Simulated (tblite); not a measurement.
**Single-point calculation, with input and output: PbO**

- system: PbO (4 atoms in the cell)
- method: GFN1-xTB tight binding on a periodic cluster of cells at the zone centre (tblite 0.8.0)

The structure derives from an entry of the Crystallography Open Database. The geometry comes from this level: r2scan-rvv10 (a point of a series of volumes).

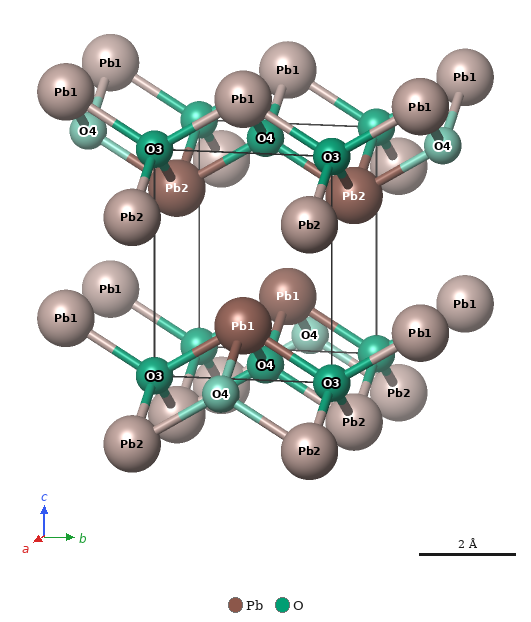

Figure 1. The structure (ball-and-stick view of the cell of the calculation, seen slightly off an axis; neighbours outside the cell are drawn fainter; atoms are numbered from 1 in the order of the input).

### Input file
```python
import json
from ase import Atoms
from ase.build import make_supercell
from ase.units import Bohr, GPa, Hartree
from tblite.interface import Calculator

atoms = Atoms(['Pb', 'Pb', 'O', 'O'],
              cell=[[3.814357, -0.0, 0.0], [-0.0, 3.814357, -0.0], [0.0, -0.0, 4.792295]],
              scaled_positions=[[0.0, 0.5, 0.236633], [0.5, 0.0, 0.763367], [-0.0, 0.0, 0.0], [0.5, 0.5, 0.0]],
              pbc=True)
cluster = make_supercell(atoms, [[3, 0, 0], [0, 3, 0], [0, 0, 2]])
calc = Calculator('GFN1-xTB', cluster.numbers, cluster.positions / Bohr, lattice=cluster.cell[:] / Bohr, periodic=cluster.pbc)
calc.set('temperature', 0.02 / Hartree)
calc.set('max-iter', 150)
res = calc.singlepoint()
levels = res.get('orbital-energies') * Hartree
nv = round(res.get('orbital-occupations').sum() / 2)
cells = len(cluster) // len(atoms)
out = {'energy_per_cell': res.get('energy') * Hartree / cells, 'homo': levels[nv - 1], 'lumo': levels[nv],
       'stress': (-res.get('virial') * Hartree / cluster.get_volume() / GPa).tolist(), 'charges': res.get('charges')[:len(atoms)].tolist(), 'electrons': 2 * nv / cells}
json.dump(out, open('results.json', 'w'))
for key, value in out.items():
    print(key, value)
```

Machine: 1 thread of AMD EPYC (Zen 3), 189 GiB of memory available, shared host.

Command:
```bash
python run.py
```

### Log
```
------------------------------------------------------------
  cycle        total energy    energy error   density error
------------------------------------------------------------
      1     -202.7080192522  -2.0232952E+02   1.1497604E+00
      2     -216.7283537314  -1.4020334E+01   7.0228218E-01
      3     -226.8731787331  -1.0144825E+01   3.6870661E-01
      4     -222.2292224126   4.6439563E+00   5.3100415E-01
      5     -228.2359462301  -6.0067238E+00   2.2438100E-01
      6     -229.1749847898  -9.3903856E-01   1.3046266E-01
      7     -229.6306366635  -4.5565187E-01   1.2961657E-03
      8     -229.6306701755  -3.3512003E-05   2.2799905E-04
      9     -229.6306714593  -1.2838588E-06   6.7529350E-05
     10     -229.6306715819  -1.2256777E-07   4.7307532E-06
------------------------------------------------------------

 total:                                   4.147 sec
energy_per_cell -347.14271374723614
homo -13.156174813419012
lumo -8.991911187069912
stress [[11.748331063189465, -1.6724302553274566e-05, 1.0635450597813953e-05], [-1.672430255328259e-05, 11.748331063189527, -1.06354506021127e-05], [1.0635450597613191e-05, -1.0635450601956737e-05, 9.704437880599174]]
charges [0.5329569843286635, 0.5329477501816935, -0.5329494088894859, -0.5329384102097054]
electrons 20.0
```

### Results in brief

```tsv
quantity	value
outcome	converged
space group (tolerance 0.01 Å)	P4/nmm (129)
electrons treated	20
total energy	−347.1427 eV
band gap	4.16 eV
pressure	11.07 GPa
wall time	6.3 s
peak memory	0.1 GiB
```
